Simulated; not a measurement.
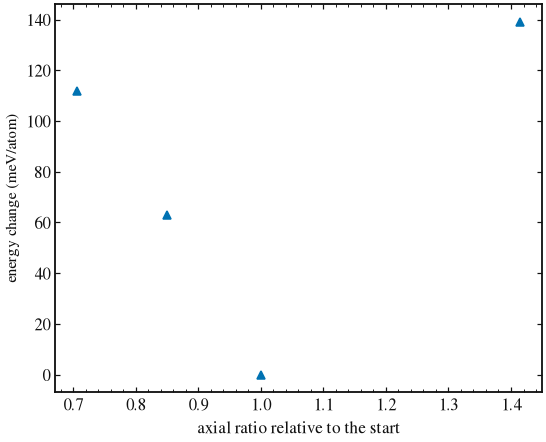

The figure shows the energy change against relative axial ratio for Se, space group Im-3m (No. 229).

The given structure:
```yaml
crystal:
  lattice:
    - [-1.70345, 1.70345, 1.70345]
    - [1.70345, -1.70345, 1.70345]
    - [1.70345, 1.70345, -1.70345]
  atoms:
    - { symbol: Se, position: [0.00000, 0.00000, 0.00000] }
```

Method: deformation of a crystal at fixed volume, lengths along the axis scaled against those across it, fractional coordinates fixed, by plane-wave density functional theory with PAW datasets, free energies less that of the undisturbed cell, pressure positive in compression; scalar-relativistic. Level: PBE with D3(BJ), no spin polarisation.

wave cutoff 420 eV; k mesh 22×22×22; occupations Gaussian; smearing width 0.15 eV; k shift (0, 0, 0) (mesh steps); start as given; path tetragonal; axis direction (0, 0, 1) (Cartesian unit vector).

From this curve and the settings, what does the calculation give for the pressure at the same points?

The pressure goes from 3.033 GPa at relative axial ratio 0.707 to −1.275 GPa at 1.414, not monotonically, with a low of −1.311 GPa at 1.000, and changes sign near 0.83.

```csv
axial ratio relative to the start,pressure (GPa)
0.707,3.033
0.850,-0.505
1.000,-1.311
1.414,-1.275
```

Note: reference crystal is not relaxed.

Run times: 4 of the runs behind this (PBE+D3(BJ) single point) needed 2.5 to 9 s of wall time each, on one thread (processor not recorded). Launch command: `dft run input.yaml --threads 1 --pin off --max-ram 1228MiB --backend cpu --events-out ev --progress --plain --runs-dir out`. The program was a development build.
